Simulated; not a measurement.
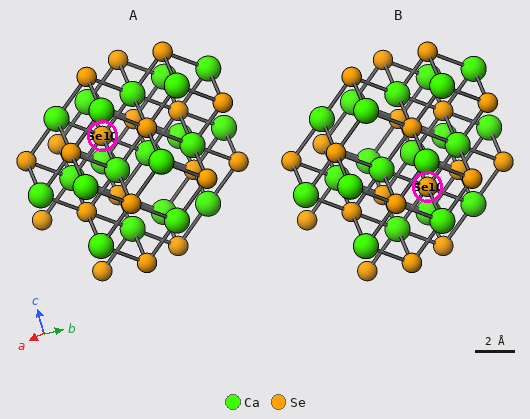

The two relaxed end points of a path for a defect cell of composition Ca8Se7 with a Se vacancy (15 atoms in the cell). Style: ball-and-stick. Shown: the atoms within 6.3 Å of the middle of the path, slightly off an axis. The moving atom is ringed, with any periodic copies. Bonds to atoms that aren't drawn are left out.

Level of theory: DFT, PAW plane waves, PBE.

The input:
```yaml
crystal:
  lattice:
    - [0.0, 5.895304, 5.895304]
    - [5.895304, 0.0, 5.895304]
    - [5.895304, 5.895304, 0.0]
  atoms:
    - { symbol: Ca, position: [0.00113841, 0.00028386, -0.00017378] }
    - { symbol: Se, position: [0.24591811, 0.25452725, 0.2514627] }
    - { symbol: Ca, position: [0.00047658, -0.00093914, 0.50022354] }
    - { symbol: Se, position: [0.24706568, 0.2576083, 0.74930895] }
    - { symbol: Ca, position: [0.00107994, 0.50166196, -0.00479195] }
    - { symbol: Se, position: [0.24869261, 0.75159095, 0.24772242] }
    - { symbol: Ca, position: [0.00146808, 0.50003868, 0.49923855] }
    - { symbol: Se, position: [0.24803494, 0.75650833, 0.75203627] }
    - { symbol: Ca, position: [0.49780225, -0.00340546, 0.00633312] }
    - { symbol: Se, position: [0.74798073, 0.24828793, 0.2486661] }
    - { symbol: Ca, position: [0.50066681, 0.00175561, 0.50086816] }
    - { symbol: Se, position: [0.74432097, 0.24960739, 0.75211214] }
    - { symbol: Ca, position: [0.49943982, 0.50348272, -0.00557735] }
    - { symbol: Se, position: [0.75662137, 0.7483795, 0.24914524] }
    - { symbol: Ca, position: [0.50081244, 0.49864512, 0.500027] }
kpoints:
  mp_grid: { grid: [2, 2, 2] }
magnetization:
  spin_polarized: false
scf:
  occupations: { method: fermi_dirac, width: 0.05 }
hamiltonian:
  pseudopotentials: { kind: paw }
  xc: pbe
basis:
  ecutwfc: 420
neb:
  images: 5
  relax_end_points: true
  climbing: true
  f_tol: 0.1
  max_iterations: 40
  order_check: false
  final_atoms:
    - { symbol: Ca, position: [0.00113841, 0.00028386, -0.00017378] }
    - { symbol: Se, position: [0.24591811, 0.25452725, 0.2514627] }
    - { symbol: Ca, position: [0.00047658, -0.00093914, 0.50022354] }
    - { symbol: Se, position: [0.24706568, 0.2576083, 0.74930895] }
    - { symbol: Ca, position: [0.00107994, 0.50166196, -0.00479195] }
    - { symbol: Se, position: [0.24869261, 0.75159095, 0.24772242] }
    - { symbol: Ca, position: [0.00146808, 0.50003868, 0.49923855] }
    - { symbol: Se, position: [0.24803494, 0.75650833, 0.75203627] }
    - { symbol: Ca, position: [0.49780225, -0.00340546, 0.00633312] }
    - { symbol: Se, position: [0.74982637, 0.74530741, -0.24825358] }
    - { symbol: Ca, position: [0.50066681, 0.00175561, 0.50086816] }
    - { symbol: Se, position: [0.74432097, 0.24960739, 0.75211214] }
    - { symbol: Ca, position: [0.49943982, 0.50348272, -0.00557735] }
    - { symbol: Se, position: [0.75662137, 0.7483795, 0.24914524] }
    - { symbol: Ca, position: [0.50081244, 0.49864512, 0.500027] }
```

Command:
```bash
dft run input.yaml --threads 4 --pin off --max-ram 8192MiB --backend cpu --events-out ev --progress --plain --runs-dir out
```

**Predict the minimum-energy path and its barrier.**

The barrier is about 2.66 eV in both directions, with image 3 at the top; the ends have the same energy. It is a vacancy jump: a nearby atom moves into the empty site and leaves its own site empty. A Se atom travels furthest, 4.17 Å from end to end, along [0 1 −1], on a straight line. At the highest image its nearest neighbour (Ca) is 2.57 Å away, against 2.95 Å at the start, and the surrounding atoms stand up to 0.50 Å off the mean of their end positions. The band converged in 6 iterations. The largest component of the band force went from 8.6 to 0.061 eV/Å. The climbing image converged on the top of the path. Its curvatures weren't checked. The force threshold of 0.1 eV/Å is loose, so the barrier is approximate.

Energies of the converged images:

| image | path (Å) | E (eV) |
| --- | --- | --- |
| 0 | 0.00 | 0.000 |
| 1 | 0.77 | 0.544 |
| 2 | 1.54 | 1.828 |
| 3 | 2.32 | 2.662 |
| 4 | 3.09 | 1.830 |
| 5 | 3.86 | 0.548 |
| 6 | 4.63 | 0.000 |

The geometry at the top of the path:

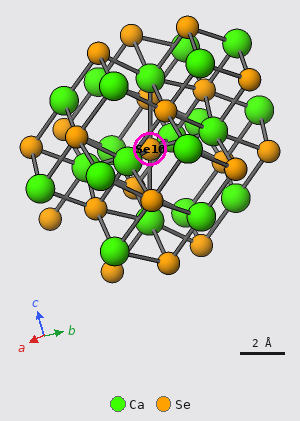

Limits of the set-up: the k-point mesh may be coarse for a cell with partly filled bands; the periodic images lie only 8.3 Å apart, so the values are limited by the cell's size.

Cost: 2.7 min on 4 threads of Intel(R) Xeon(R) 6975P-C (Granite Rapids), on a shared host, peak memory 2.6 GiB.
